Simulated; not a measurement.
# A point defect in InP: what the electrons do

Supercell: a = 9.95 Å, b = 9.95 Å, c = 14.25 Å, α = 109.27°, β = 109.27°, γ = 93.09°.

Theory: DFT PBE, scalar-relativistic, plane waves, PAW.

Core electrons are frozen (PAW), so the maps are meaningful between the atoms, not at the nuclei.

### 1. The defect

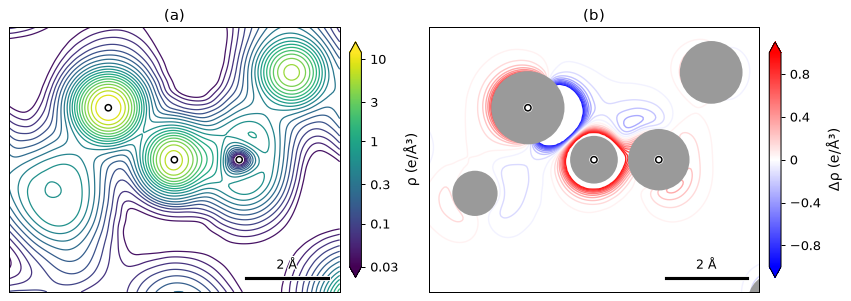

A point defect in InP, in a 48-site supercell (relaxed): (a) valence pseudo-density and (b) its difference from the perfect crystal, on a plane through the defect site (centre) and two of its neighbours; periodic copies of the defect may show near the edges. Circles mark nuclei; grey discs cover the cores in (b).

Host space group P6_3mc; k mesh 1×1×1 (Γ alone, too coarse to place levels well against the band edges), Gaussian smearing of 0.05 eV; spin-polarised. The host cell comes from a database of computed structures, not from a measurement. The defect started at one place with small seeded moments; other sites and spin states weren't tried.

**Which defect is it: interstitial H, interstitial O or a phosphorus vacancy?**

Interstitial O: the cell holds an extra atom off the host sites. Counted by group (filled d shells left out), the cell holds 6 valence electrons more than the perfect one, and no moment.

### 2. States near the Fermi level

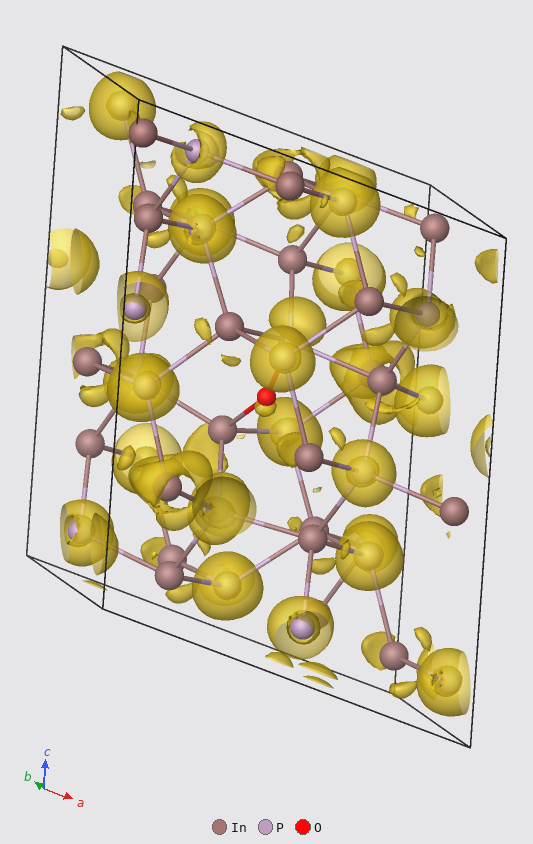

Interstitial O in InP (48-site supercell, relaxed). Density of the Kohn–Sham states between +0.30 and +0.36 eV from the Fermi level (set midway between the highest filled and lowest empty level), scaled to one electron: yellow surface at 0.003 1/Å³, in the supercell (defect at the centre) seen slightly off an axis.

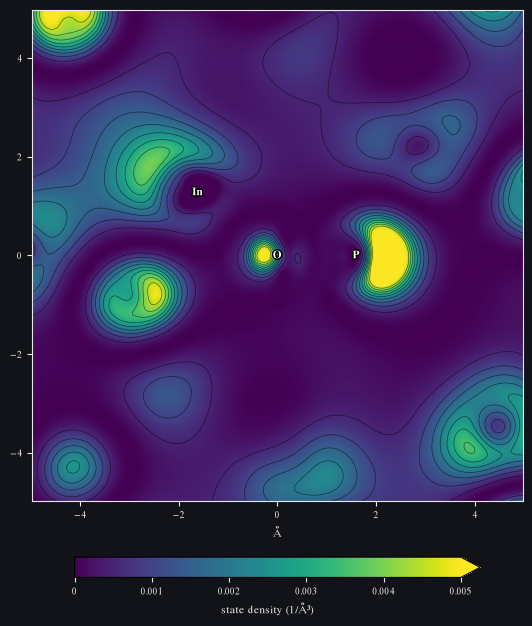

The same field as a map on a plane through the defect site (centre) and two of its neighbours; periodic copies of the defect may show near the edges.

**Describe this state.**

The summed density of these states is spread over much of the cell: under 10 % lies on the two atoms within 1.9 Å of the site, out of 49.
Shares are sums over atomic cells sized by the Bader volumes.
Projected on a minimal set of atomic orbitals, a measure other than the cells, its character is In 5s (55 %) and P 3s (40 %).
The window holds 2 spin-orbitals, empty.
The perfect supercell's gap on this k mesh is 0.6 eV (semilocal functionals narrow gaps, and a coarse mesh can miss the band edges).

### 3. Another window

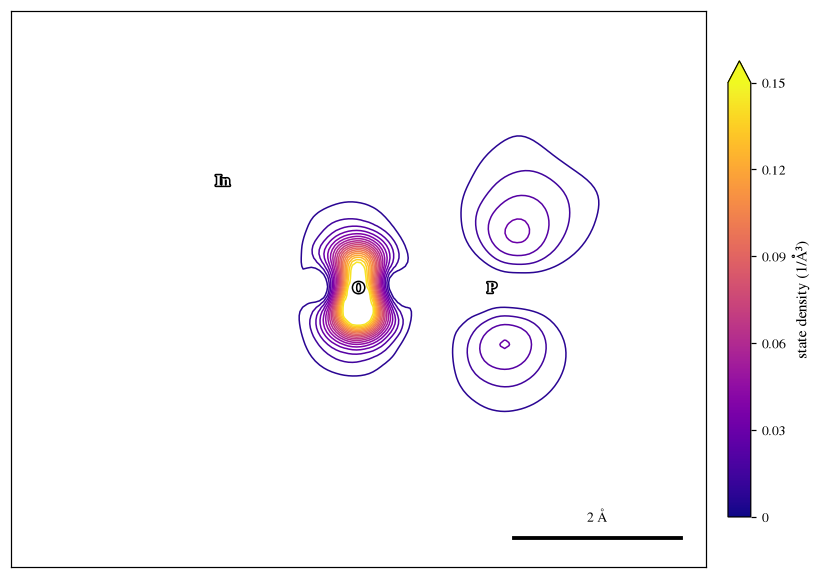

*Interstitial O in InP (48-site supercell, relaxed). Density of the Kohn–Sham states between −1.01 and −0.85 eV from the Fermi level (set midway between the highest filled and lowest empty level), scaled to one electron: a map on a plane through the defect site (centre) and two of its neighbours; periodic copies of the defect may show near the edges.*

**Describe this state.**

The summed density of these states is partly localised: about 45 % of it stands above the even share that like atoms far from the site hold, and about 30 % lies on the two atoms within 1.9 Å of the site, out of 49. The largest shares are on one P atom 1.6 Å from the site (15 %), the O atom at the site (15 %) and one P atom 5.1 Å from the site (under 10 %).
- Shares are sums over atomic cells sized by the Bader volumes.
- Projected on a minimal set of atomic orbitals, a measure other than the cells, its character is P 3p (60 %), In 5p (20 %) and O 2p (15 %).
- The window holds 4 spin-orbitals, filled.
- The perfect supercell's gap on this k mesh is 0.6 eV (semilocal functionals narrow gaps, and a coarse mesh can miss the band edges).

### 4. Changing the charge

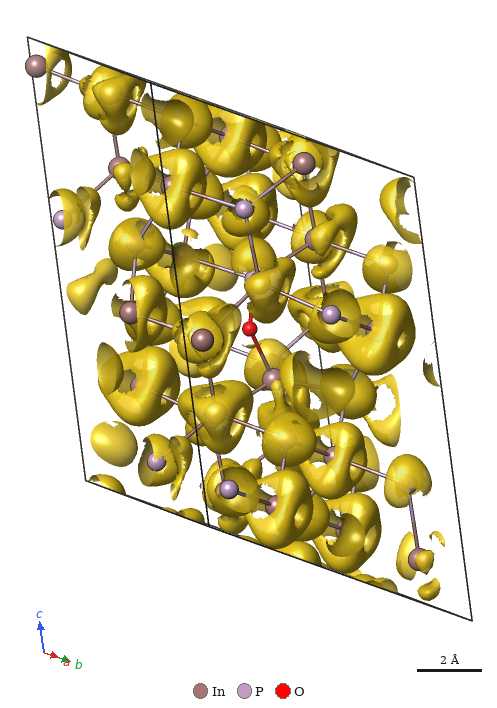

Interstitial O in InP (48-site supercell, charge −1 at the neutral defect's positions). Change of density from the neutral defect, for each electron added, positive where density is gained: yellow surfaces at +0.002, none at −0.002 1/Å³, in the supercell (defect at the centre) seen slightly off an axis (the regions close to the nuclei are left out). Cores are masked to 0.9 Å (In), 0.8 Å (P) and 0.6 Å (O).

Host space group P6_3mc; k mesh 1×1×1 (Γ alone, too coarse to place levels well against the band edges), Gaussian smearing of 0.05 eV; spin-polarised; the charge is compensated by a uniform background, with no correction for the cell's size. The O atom has relaxed 1.0 Å away from where it was put; distances are from its end position. The host cell comes from a database of computed structures, not from a measurement. The defect started at one place with small seeded moments; other sites and spin states weren't tried.

**Does the defect hold the charge?**

The map is the change of the whole density, so it holds the host's screening as well as the carrier: under 10 % of it stands above the even share that like atoms far from the site hold, and under 10 % lies on the two atoms within 1.9 Å of the site, out of 49. Shares are sums over atomic cells sized by the Bader volumes. Neither charge state keeps a moment in this calculation; in the one with an odd electron count both spins share partly filled bands, which isn't shown to be the ground state. The charged cell has no gap at its Fermi level and the moment changes by less than the charge: the charge is exchanged largely with partly filled bands or levels, so in this small cell it isn't a clean charge state of the defect, whatever the isolated defect does.

Time and hardware: 5 timed runs behind this (inputs of 48 to 49 atoms) took 9.9 s to 3.2 min of wall time each (median 2.5 min), on 8 threads of Arm Neoverse N1. Launch command: `dft run input.yaml --threads 8 --pin off --max-ram 16384MiB --backend cpu --events-out ev --progress --plain --runs-dir out`. The machines were shared, so the times are rough. The program was a development build.
